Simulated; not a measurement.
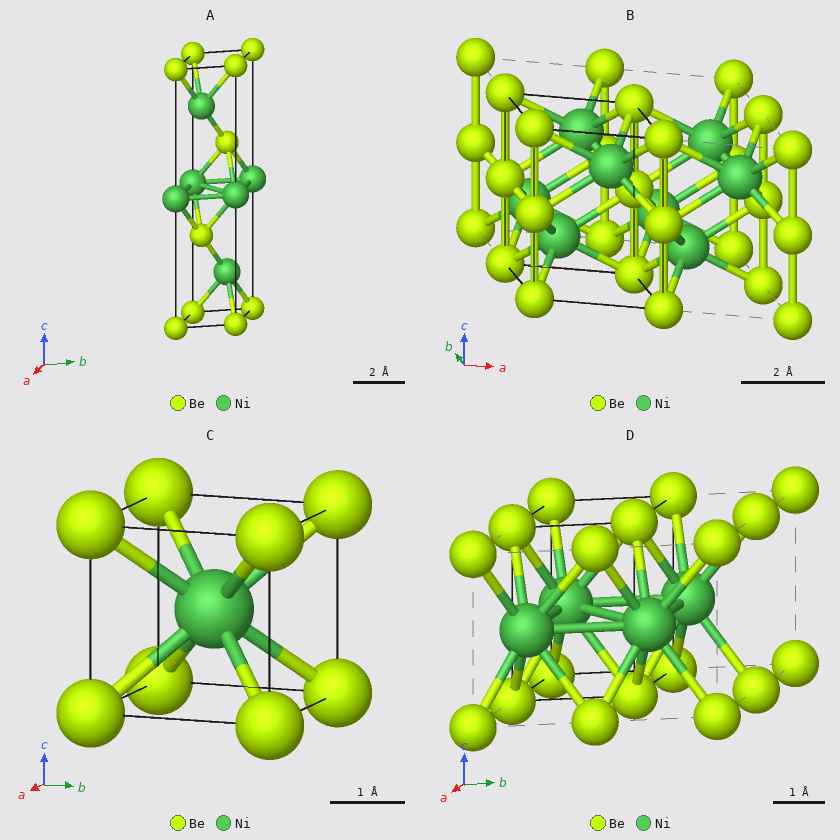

Four structures of BeNi, each relaxed to rest (conventional cells in solid outline, small ones repeated, each panel with its own scale). Method: DFT PBE, scalar-relativistic, plane waves, PAW, without spin polarisation (spin-restricted runs, not always the ground states).

**What are the structures shown?**

A: 6 atoms a cell on a rhombohedral (trigonal R) lattice, R-3m; B: nickel arsenide (NiAs) type, P6_3/mmc; C: caesium chloride (CsCl, B2) type, Pm-3m; D: 2 atoms a cell on a primitive hexagonal lattice, P-6m2.

**Rank them by energy, lowest first.**

C, then D (+210 meV/atom), A (+249 meV/atom) and B (+437 meV/atom), energies at zero smearing.

**Collect the results in a table.**

| panel | structure | E − E(lowest) (meV/atom) | volume (Å³/atom) | gap (eV) |
| --- | --- | --- | --- | --- |
| C | Pm-3m | 0 | 8.9 | metal |
| D | P-6m2 | 210 | 9.4 | metal |
| A | R-3m | 249 | 9.4 | metal |
| B | P6_3/mmc | 437 | 9.9 | metal |

Some of these may be structure types tried for this composition rather than known phases, and the most stable form need not be among them. Gaps are taken on the k-mesh, the band path or extra points of each run.

Cost: 4 timed runs behind this (PBE cell relaxation; inputs of 2 to 4 atoms) needed 16 to 45 s of wall time each, on one thread of Intel Xeon 6975P-C (Granite Rapids), where recorded. Launch command of the longest: `dft run input.yaml --threads 1 --pin off --max-ram 2560MiB --backend cpu --events-out ev --progress --plain --runs-dir out`. Some hosts were shared, and the program was a development build.
